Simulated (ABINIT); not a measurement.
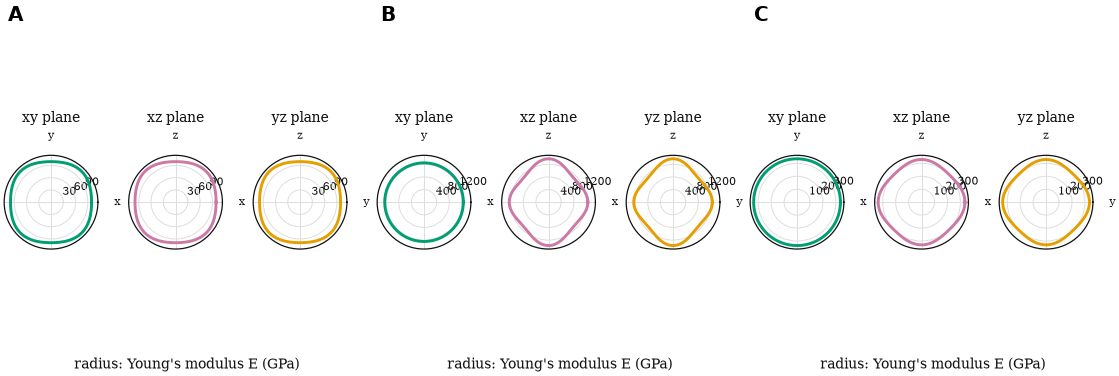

Each panel shows the Young's modulus as a function of direction in the xy, xz and yz planes for one of these solids: AlN, P6_3mc (No. 186), 10.1 Å³/atom; C, P6_3/mmc (No. 194), 5.5 Å³/atom; LiH, Fm-3m (No. 225), 7.5 Å³/atom.

Method: plane-wave DFT, no spin polarisation; elastic constants in Voigt order on the axes of the given cell (ABINIT 10.8.3). Level: LDA.

### Which panel belongs to which solid?

A is LiH (E along x, y, z: 99.1, 99.1, 99.1 GPa); B is C (E along x, y, z: 1240, 1240, 1370 GPa); C is AlN (E along x, y, z: 335, 335, 329 GPa).

Time and hardware: 3 timed runs behind this (LDA elastic-constant) took 91 s to 18 min of wall time each, on 1 to 4 threads or MPI ranks of Arm Neoverse V1 or Intel Xeon Platinum 8375C (Ice Lake). Shared hosts.
